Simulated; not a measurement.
System: ZnCdSe₂ (space group P-4m2).

Method: all-electron LAPW DFT, no spin polarisation; energies at scaled volumes of the given cell, shape and fractions fixed, counted from the fit's minimum, third-order Birch-Murnaghan fit. All runs: no spin polarisation.

- k mesh: 7×7×5
- occupations: Fermi–Dirac
- smearing width: 0.05 eV
- potentials: all electron LAPW, scalar relativistic

What does the calculation give for the energy against volume, with one curve for each functional? The cases: PBEsol; LDA.

The fitted equilibrium volumes, smallest first, are LDA 24.212, PBEsol 25.099 Å³/atom. The fitted bulk moduli, smallest first, are PBEsol 58.2, LDA 64.4 GPa.

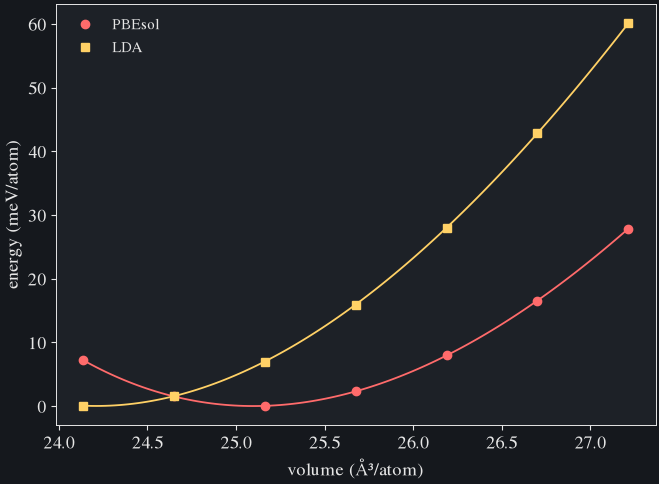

Limits of the calculation: the fit and the printed pressures may not fully agree, or the minimum may lie near the end of the range (LDA); the atomic fractions, and in a volume scan the shape, are frozen while scaling, which makes layered, chain and framework solids too stiff.

Wall time of the runs with 4 atoms in the input: LDA equation of state, 2.8 min; PBEsol equation of state, 2.8 min. They ran on 2 threads of Intel Xeon Platinum 8488C (Sapphire Rapids). Each time covers all that its run computed. The hosts were shared with other jobs. The program was a development build.
